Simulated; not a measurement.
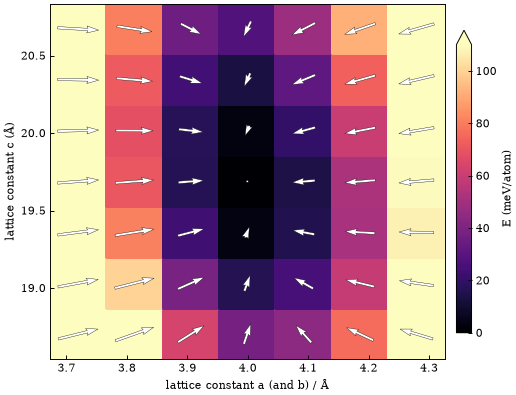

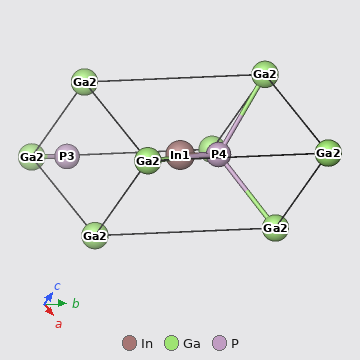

Energy landscape of InGaP2 (R3m, No. 160; 4 atoms in the cell). The energy is mapped over the lattice constants a and c of the conventional cell. First axis: lattice constant a (and b). Second axis: lattice constant c. Nothing is relaxed (fractional coordinates fixed). The grid has 7 × 7 points. Points are written as (first, second). Energies: meV/atom, counted from the lowest grid point. The band gap closes in part of the range. Level of theory: DFT PBEsol, scalar-relativistic, plane waves, PAW. Settings: cutoff 420 eV, k-mesh 9×9×9, gaussian smearing 0.05 eV, no spin polarisation.

Drawn: one coloured cell a grid point, arrows along the force (downhill), their lengths compressed, one colour for all values above the top of the scale. The second picture is the structure at the lowest point

> Summarise what can be read from the map.

The lowest grid point is at (3.999 Å, 19.687 Å). No other kind of well shows on this grid. The highest grid point, (3.719 Å, 18.703 Å), lies 244 meV/atom above the lowest. Round the minimum the valley is somewhat tilted: raising lattice constant a (and b) shifts the best value of lattice constant c downwards (coupling k₁₂/√(k₁₁k₂₂) about 0.2).

The values on the grid:

| lattice constant c ↓, lattice constant a (and b) → | 3.719 | 3.813 | 3.906 | 3.999 | 4.093 | 4.186 | 4.279 |
| --- | --- | --- | --- | --- | --- | --- | --- |
| 20.672 | 170 | 81 | 36 | 28 | 48 | 92 | 153 |
| 20.344 | 165 | 72 | 24 | 13 | 32 | 74 | 133 |
| 20.015 | 165 | 68 | 17 | 3 | 20 | 60 | 119 |
| 19.687 | 172 | 71 | 16 | 0 | 14 | 52 | 109 |
| 19.359 | 187 | 81 | 23 | 4 | 15 | 52 | 107 |
| 19.031 | 210 | 100 | 38 | 16 | 25 | 59 | 112 |
| 18.703 | 244 | 129 | 64 | 38 | 44 | 76 | 127 |

Each point was launched as `dft run input.yaml --threads 1 --pin off --max-ram 2048MiB --backend cpu --events-out ev --progress --plain --runs-dir out`. Time for the 49 points that were run: 5.3 min on 1 thread of AMD EPYC 9R45 96-Core Processor (Zen 5) (shared host).

PAW datasets: the set soft_1.
